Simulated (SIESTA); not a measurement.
## Energy of MgSe along an even scaling of the cell

System: MgSe (4 atoms in the cell).
Method: Kohn-Sham DFT of a periodic cell, PBEsol, PseudoDojo 0.4 standard, converted to PSML, no spin polarisation (SIESTA 5.4.2).

The 7 runs differ only in the geometry, by an even scaling of the cell at fixed fractional positions. The structure derives from a Materials Project entry.

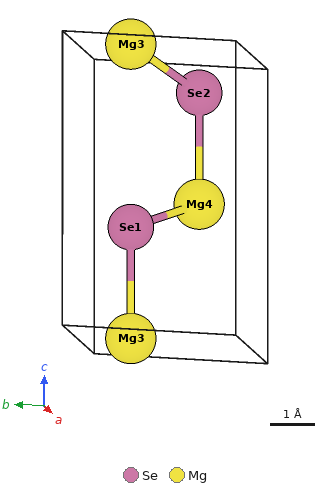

Figure 1. The structure of run 4 (ball-and-stick view of the cell of the calculation, seen at an oblique angle; atoms are numbered from 1 in the order of the input). An atom can appear more than once, as a periodic image.

**Input of run 4**
```
SystemName                      MgSe
SystemLabel                     MgSe
NumberOfSpecies                 2
NumberOfAtoms                   4
%block ChemicalSpeciesLabel
  1  34 Se
  2  12 Mg
%endblock ChemicalSpeciesLabel

LatticeConstant                 1.0 Ang
%block LatticeVectors
     4.2214672133     0.0000000000     0.0000000000
    -2.1107336067     3.6558978480     0.0000000000
     0.0000000000     0.0000000000     6.8167178300
%endblock LatticeVectors
AtomicCoordinatesFormat         Fractional
%block AtomicCoordinatesAndAtomicSpecies
     0.3333333333     0.6666666667     0.3766877600  1  Se
     0.6666666667     0.3333333333     0.8766877600  1  Se
     0.3333333333     0.6666666667     0.9983122400  2  Mg
     0.6666666667     0.3333333333     0.4983122400  2  Mg
%endblock AtomicCoordinatesAndAtomicSpecies

%block kgrid.MonkhorstPack
    7   0   0  0.0
    0   7   0  0.0
    0   0   4  0.0
%endblock kgrid.MonkhorstPack
XC.Functional                   GGA
XC.Authors                      PBEsol
PAO.BasisSize                   DZP
PAO.EnergyShift                 0.003 Ry
Mesh.Cutoff                     800 Ry
OccupationFunction              FD
ElectronicTemperature           0.05 eV
MaxSCFIterations                120
SCF.MustConverge                false
SCF.Mixer.Method                Pulay
SCF.Mixer.Weight                0.25
SCF.Mixer.History               8
SCF.DM.Tolerance                5.0e-05
SCF.H.Tolerance                 1.0e-03 eV
WriteForces                     true
Charge.Mulliken                 end
%block PAO.Basis
  Se 4
  n=4 0 2
    5.129 0.000
  n=4 1 2
    6.708 0.000
  n=3 2 2
    2.662 0.000
  n=4 2 1
    6.708
  Mg 4
  n=2 0 2
    2.604 0.000
  n=3 0 2
    8.229 0.000
  n=2 1 2
    2.943 0.000
  n=3 1 1
    8.229
%endblock PAO.Basis
```

Command:
```bash
siesta < MgSe.fdf > MgSe.out 2>&1
```

Lattice vectors (Å) and fractional positions of run 4:
```
   4.221467    0.000000    0.000000
  -2.110734    3.655898    0.000000
   0.000000    0.000000    6.816718
Se  0.333333  0.666667  0.376688
Se  0.666667  0.333333  0.876688
Mg  0.333333  0.666667  0.998312
Mg  0.666667  0.333333  0.498312
```

Run 5 differs from it as follows:
```diff
-     4.2214672133     0.0000000000     0.0000000000
-    -2.1107336067     3.6558978480     0.0000000000
-     0.0000000000     0.0000000000     6.8167178300
+     4.2494247646     0.0000000000     0.0000000000
+    -2.1247123823     3.6801097976     0.0000000000
+     0.0000000000     0.0000000000     6.8618629723
```

**Results, with one run withheld**

```tsv
run	volume per atom (Å³)	free energy per atom, from the lowest run given (meV)	pressure (GPa)	gap on the mesh (eV)
1	24.723	24.71	4.39	2.79
2	25.249	12.52	3.07	2.69
3	25.775	4.42	1.90	2.60
4	26.301	0.00	0.83	2.52
5	26.827	?	?	?
6	27.353	0.71	−0.96	2.35
7	27.879	5.13	−1.71	2.28
```

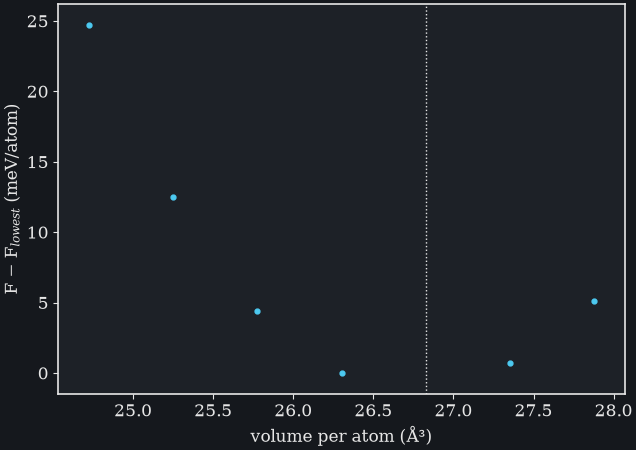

Figure 2. Free energy per atom of the runs given; the dotted line marks run 5.

What should run 5 give?

A cubic polynomial in V^(−2/3) (the Birch–Murnaghan form), fitted to the 6 runs given, misses them by at most 0.01 meV per atom. With x = V^(−2/3) − 0.11344 Å⁻², it reads F = 0.76889 + 2313.9 x + 7.0461e+05 x² + 2.1828e+06 x³ (meV per atom). At run 5 it gives −1.11 meV per atom, and the run itself gives −1.11. The slope of the fit gives a pressure −dF/dV of −0.12 GPa there, and the run prints −0.13 GPa. The fit has its minimum at 26.756 Å³ per atom, where V d²F/dV² gives 46.1 GPa. Cell shape and fractional positions are held, so this is the stiffness under even scaling; the relaxed bulk modulus wasn't computed. The gap on the mesh goes, without turning, from 2.79 eV in run 1 to 2.28 eV in run 7; run 5 has 2.44 eV. These are gaps of this functional on this mesh, which can miss the band edges; they aren't the measured gap.

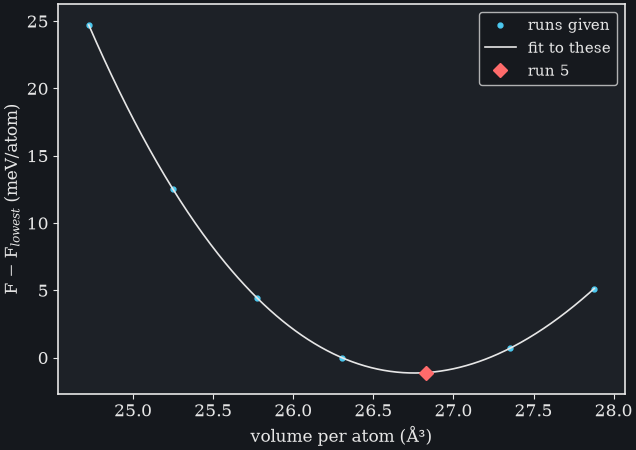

Figure 3. The fit and the withheld run.

**Some lines of the output (run 5)**
```
[...]
outcell: Cell volume (Ang**3)        :    107.3082
stepf: Fermi-Dirac step function
siesta: Etot    =     -9820.826878
siesta: FreeEng =     -9820.826878
        iscf     Eharris(eV)        E_KS(eV)     FreeEng(eV)     dDmax    Ef(eV) dHmax(eV)
siesta: E_KS(eV) =            -9821.4760
siesta: E_KS - E_eggbox =     -9821.4760
siesta: Etot    =     -9821.475983
siesta: FreeEng =     -9821.475983
siesta:         Fermi =      -4.456690
siesta: Cell volume =        107.308213 Ang**3
    Orbital volume contribution        =           3.457106 eV
```

Notes: Points of doubt noted for this run: mulliken charges of long orbitals. With a small basis of atomic orbitals these values can differ much from converged plane-wave results.

Run times: 7 timed runs behind this (PBEsol single point; inputs of 4 atoms) took 35 to 40 s of wall time each (median 38 s), on one thread of Arm Neoverse V1. Launch command of the longest: `siesta MgSe.fdf > MgSe.out 2>&1`. The hosts were shared, so the times are rough.
